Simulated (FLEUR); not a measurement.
## A series of single points on TiBr₂

System: TiBr₂ (P-3m1, 3 atoms in the cell).
Method: Kohn-Sham DFT of a periodic cell, PBE, all-electron, no spin polarisation (FLEUR MaX-R8.1 (later development tree)).

The 7 runs differ only in the geometry, by an even scaling of the cell at fixed fractional positions. The structure derives from an entry of the Crystallography Open Database.

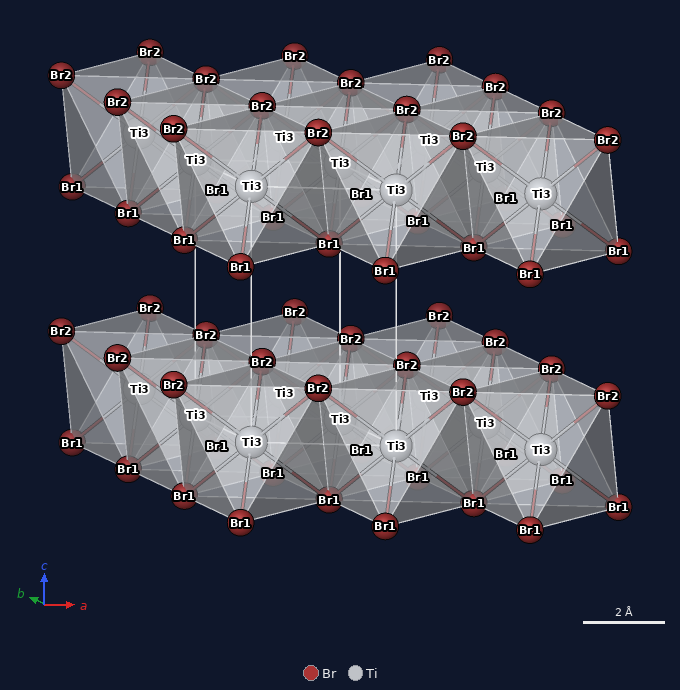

Figure 1. The structure of run 4 (polyhedral view of the cell of the calculation, repeated 2 × 2 × 1, seen slightly off an axis; polyhedra are completed across the faces of the cell; atoms are numbered from 1 in the order of the input).

**Input of run 4**
```
<?xml version="1.0" encoding="UTF-8" standalone="no"?>
<fleurInput fleurInputVersion="0.39">
   <comment>
      TiBr2                                                                                               
   </comment>
   <calculationSetup>
      <cutoffs Kmax="4.36" Gmax="13.5" GmaxXC="13.5" numbands="0"/>
      <scfLoop itmax="60" minDistance="0.00001" maxIterBroyd="15" imix="Anderson" alpha="0.05" precondParam="0.0" spinf="2.0" sdNocoIR="T"/>
      <coreElectrons ctail="T" frcor="F" kcrel="0" coretail_lmax="0"/>
      <xcFunctional name="pbe" relativisticCorrections="F"/>
      <magnetism jspins="1"/>
      <soc l_soc="F" theta="0.0" phi="0.0" spav="F"/>
      <expertModes spex="0" secvar="F"/>
      <geometryOptimization l_f="T" forcealpha="1.0" forcemix="BFGS" epsdisp="0.0005" epsforce="0.0002"/>
      <ldaU l_linMix="F" mixParam="0.05" spinf="1.0"/>
   </calculationSetup>
   <cell>
      <bzIntegration valenceElectrons="46.0" mode="hist" fermiSmearingEnergy="0.00183747">
         <kPointListSelection listName="default-1"/>
         <!-- k-points included here -->
         <xi:include xmlns:xi="http://www.w3.org/2001/XInclude" href="kpts.xml"> </xi:include>
      </bzIntegration>
      <!-- symmetry operations included here -->
      <xi:include xmlns:xi="http://www.w3.org/2001/XInclude" href="sym.xml"> </xi:include>
      <bulkLattice scale="1.0">
         <bravaisMatrix>
            <row-1>    6.8578161061733995     0.0000000000000000     0.0000000000000000</row-1>
            <row-2>   -3.4289080530866998     5.9390429623645087     0.0000000000000000</row-2>
            <row-3>    0.0000000000000000     0.0000000000000000    12.2681020009032000</row-3>
         </bravaisMatrix>
      </bulkLattice>
   </cell>
   <atomSpecies>
      <species name="Bromine (Br)" element="Br" atomicNumber="35">
         <mtSphere radius="2.25" gridPoints="767" logIncrement="0.016"/>
         <atomicCutoffs lmax="9" lnonsphr="7"/>
         <electronConfig flipSpins="F">
            <coreConfig>(1s1/2) (2s1/2) (2p1/2) (2p3/2) (3s1/2) (3p1/2) (3p3/2)</coreConfig>
            <valenceConfig>(3d3/2) (3d5/2) (4s1/2) (4p1/2) (4p3/2)</valenceConfig>
            <stateOccupation state="(4p1/2)" spinUp="0.833333" spinDown="0.833333"/>
            <stateOccupation state="(4p3/2)" spinUp="1.666667" spinDown="1.666667"/>
         </electronConfig>
         <energyParameters s="4" p="4" d="4" f="4"/>
         <lo type="SCLO" l="2" n="3" eDeriv="0"/>
         <lo type="SCLO" l="2" n="3" eDeriv="1"/>
         <lo type="SCLO" l="0" n="4" eDeriv="2"/>
         <lo type="SCLO" l="1" n="4" eDeriv="2"/>
         <lo type="SCLO" l="3" n="4" eDeriv="2"/>
      </species>
      <species name="Titanium (Ti)" element="Ti" atomicNumber="22">
         <mtSphere radius="2.25" gridPoints="767" logIncrement="0.016"/>
         <atomicCutoffs lmax="9" lnonsphr="7"/>
         <electronConfig flipSpins="F">
            <coreConfig>(1s1/2) (2s1/2) (2p1/2) (2p3/2)</coreConfig>
            <valenceConfig>(3s1/2) (3p1/2) (3p3/2) (4s1/2) (3d3/2) (3d5/2)</valenceConfig>
            <stateOccupation state="(3d3/2)" spinUp="0.400000" spinDown="0.400000"/>
            <stateOccupation state="(3d5/2)" spinUp="0.600000" spinDown="0.600000"/>
         </electronConfig>
         <energyParameters s="4" p="4" d="3" f="4"/>
         <lo type="SCLO" l="0" n="3" eDeriv="0"/>
         <lo type="SCLO" l="1" n="3" eDeriv="0"/>
         <lo type="SCLO" l="1" n="3" eDeriv="1"/>
         <lo type="SCLO" l="2" n="3" eDeriv="2"/>
         <lo type="SCLO" l="3" n="4" eDeriv="2"/>
      </species>
   </atomSpecies>
   <atomGroups>
      <atomGroup species="Bromine (Br)">
         <relPos label="                   1">-1.000/3.000 1.000/3.000 -1.000/4.000</relPos>
         <relPos label="                   2">1.000/3.000 -1.000/3.000 1.000/4.000</relPos>
         <force calculate="T" relaxXYZ="TTT"/>
      </atomGroup>
      <atomGroup species="Titanium (Ti)">
         <relPos label="                   3">.0000000000 .0000000000 .0000000000</relPos>
         <force calculate="T" relaxXYZ="TTT"/>
      </atomGroup>
   </atomGroups>
   <output dos="F" band="F" slice="F">
      <checks vchk="F" cdinf="F"/>
      <bandDOS minEnergy="-.5*Htr" maxEnergy="0.5*Htr" sigma="0.015" storeEVData="T"/>
      <vacuumDOS vacdos="F" integ="F" star="F" nstars="0" locx1="0.0" locy1="0.0" locx2="0.0" locy2="0.0" nstm="0" tworkf="0.0"/>
      <unfoldingBand unfoldBand="F" supercellX="1" supercellY="1" supercellZ="1"/>
      <plotting iplot="0" polar="F">
         <plot TwoD="T" vec1="  1.0  0.0  0.0" vec2="  0.0  1.0  0.0" vec3="  0.0  0.0  1.0" zero="  0.0  0.0  0.0" file="plot"/>
      </plotting>
      <chargeDensitySlicing numkpt="0" minEigenval="0.0" maxEigenval="0.0" nnne="0" pallst="F"/>
      <specialOutput eonly="F"/>
      <moessbauerParams electricFieldGradient="T" isomerShift="T" coreHyperfine="T" valenceHyperfine="T"/>
      <magneticCircularDichroism mcd="F" energyLo="-10.0" energyUp="0.0"/>
   </output>
  <!-- We include the file relax.xml here to enable relaxations (see documentation) -->
  <xi:include xmlns:xi="http://www.w3.org/2001/XInclude" href="relax.xml"> <xi:fallback/> </xi:include>
</fleurInput>
```

Command:
```bash
inpgen -f crystal.txt -profile fastHighL; fleur_MPI
```

Run 6 has the same physical settings and fractional positions; its lattice vectors (Å) are:
```
   3.676755    0.000000    0.000000
  -1.838378    3.184164    0.000000
   0.000000    0.000000    6.577431
```

**Results, with one run withheld**

```csv
run,volume per atom (Å³),"free energy per atom, from the lowest run given (meV)"
1,23.200,8.44
2,23.694,2.26
3,24.187,0.00
4,24.681,1.28
5,25.175,5.67
6,25.668,?
7,26.162,22.54
```

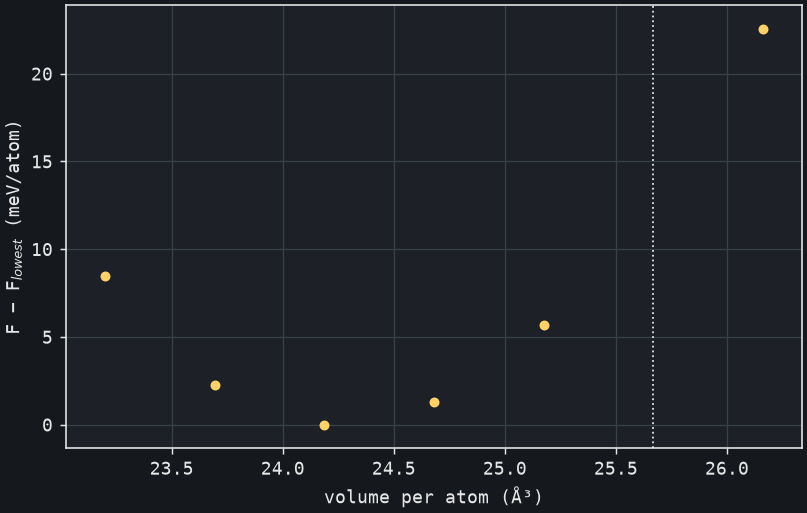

Figure 2. Free energy per atom of the runs given; the dotted line marks run 6.

Fit the runs given and predict run 6.

A cubic polynomial in V^(−2/3) (the Birch–Murnaghan form), fitted to the 6 runs given, misses them by at most 0.01 meV per atom. With x = V^(−2/3) − 0.11860 Å⁻², it reads F = 0.3712 − 1008.7 x + 6.5483e+05 x² + 1.6976e+06 x³ (meV per atom). At run 6 it gives 12.85 meV per atom, and the run itself gives 12.87. The fit has its minimum at 24.248 Å³ per atom, where V d²F/dV² gives 55.1 GPa. Cell shape and fractional positions are held, so this is the stiffness under even scaling; the relaxed bulk modulus wasn't computed and can be far lower in a crystal of layers, chains or molecules like this one.

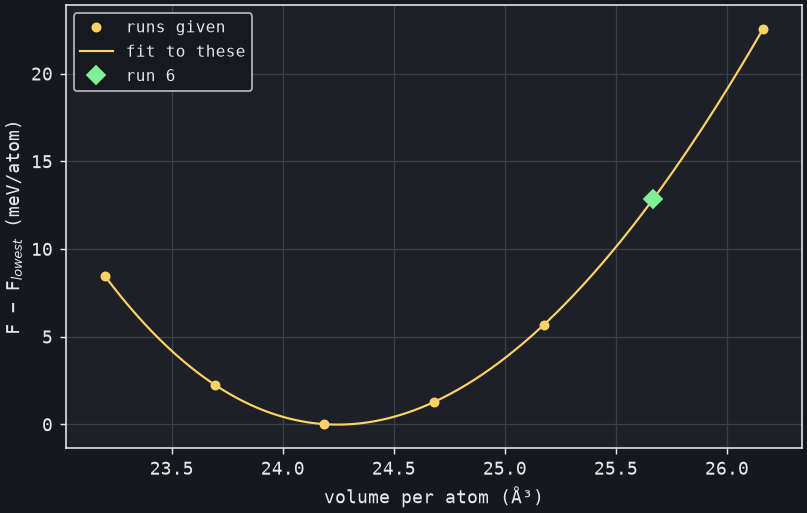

Figure 3. The fit and the withheld run.

**Output (run 6)**
```
Welcome to FLEUR        (www.flapw.de)
      MaX-Release 8.1          (www.max-centre.eu)

 ========== k-point set info ==========
 Selected k-point list: default-1
 k-point list type: mesh
 8 x 8 x 4
 Number of k points: 35

 ------------Calculation Setup---------------------------
 Number of MPI-tasks      :            1
 Number of PE/node        :            1
 Number of OMP-threads    :            1
 Most efficient MPI parallelization for:
           1           5           7          35
 Additional eigenvalue parallelization possible
 Number of basis functions:          841
 Approximate size of matrices (H+S) per k-point:         0.011 GB
 --------------------------------------------------------

 Iteration:     1   Distance:       5.41378744 me/bohr^3

 Iteration:     2   Distance:       4.94902854 me/bohr^3

 Iteration:     3   Distance:       3.51463403 me/bohr^3

 Iteration:     4   Distance:       1.68164522 me/bohr^3

 Iteration:     5   Distance:       1.45373679 me/bohr^3

 Iteration:     6   Distance:       0.66685583 me/bohr^3

 Iteration:     7   Distance:       0.37687391 me/bohr^3

 Iteration:     8   Distance:       0.07579179 me/bohr^3

 Iteration:     9   Distance:       0.05660308 me/bohr^3

 Iteration:    10   Distance:       0.02264381 me/bohr^3

 Iteration:    11   Distance:       0.00284572 me/bohr^3

 Iteration:    12   Distance:       0.00439524 me/bohr^3

 Iteration:    13   Distance:       0.00052645 me/bohr^3

 Iteration:    14   Distance:       0.00065085 me/bohr^3

 Iteration:    15   Distance:       0.00033643 me/bohr^3

 Iteration:    16   Distance:       0.00027787 me/bohr^3

 Iteration:    17   Distance:       0.00014947 me/bohr^3

 Iteration:    18   Distance:       0.00006948 me/bohr^3

 Iteration:    19   Distance:       0.00001762 me/bohr^3

 Iteration:    20   Distance:       0.00000465 me/bohr^3

 ********************************************************************
 Run finished successfully
 Stop message:
   all done
 ********************************************************************
```

Wall times with 3 atoms in the input: PBE equation of state (6 runs), 2.5 to 3.1 min each; PBE single point, 4 min. They ran on one thread of Arm Neoverse V1. This isn't a like-for-like benchmark. The hosts were shared with other jobs, which can slow a run.
